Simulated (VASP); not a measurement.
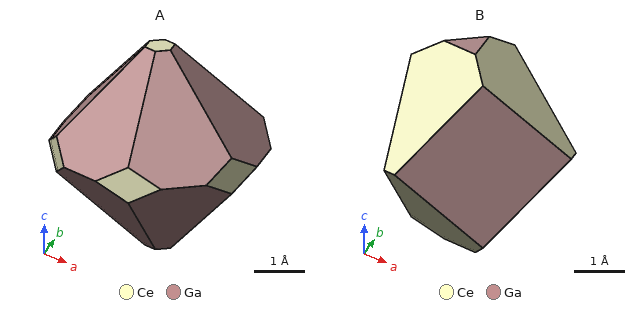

Computed Voronoi cells of the 2 sites of this structure, drawn to one scale and in one orientation; each face has the colour of the neighbour behind it.

CeGa2, space group P6/mmm (No. 191), a = 4.251 Å, b = 4.251 Å, c = 4.339 Å, α = 90.00°, β = 90.00°, γ = 120.00°

```tsv
site	Wyckoff	x	y	z
Ce	1a	0.0000	0.0000	0.0000
Ga	2d	0.3333	0.6667	0.5000
```

Origin: a cell listed in the Materials Project, as set up for an electronic-structure calculation.

Q: Which cell belongs to which site?

A: A is Ce (12 faces above 1 % of the solid angle, 26.8 Å³, mostly facing Ga); B is Ga (9 faces above 1 % of the solid angle, 20.5 Å³, facing Ga 53 %, Ce 47 %).

Time and hardware: the PBE single point behind this (3 atoms in its input) took 94 s (wall time) on one MPI rank of Intel Xeon 6975P-C (Granite Rapids). The host was shared with other jobs, which can slow a run.
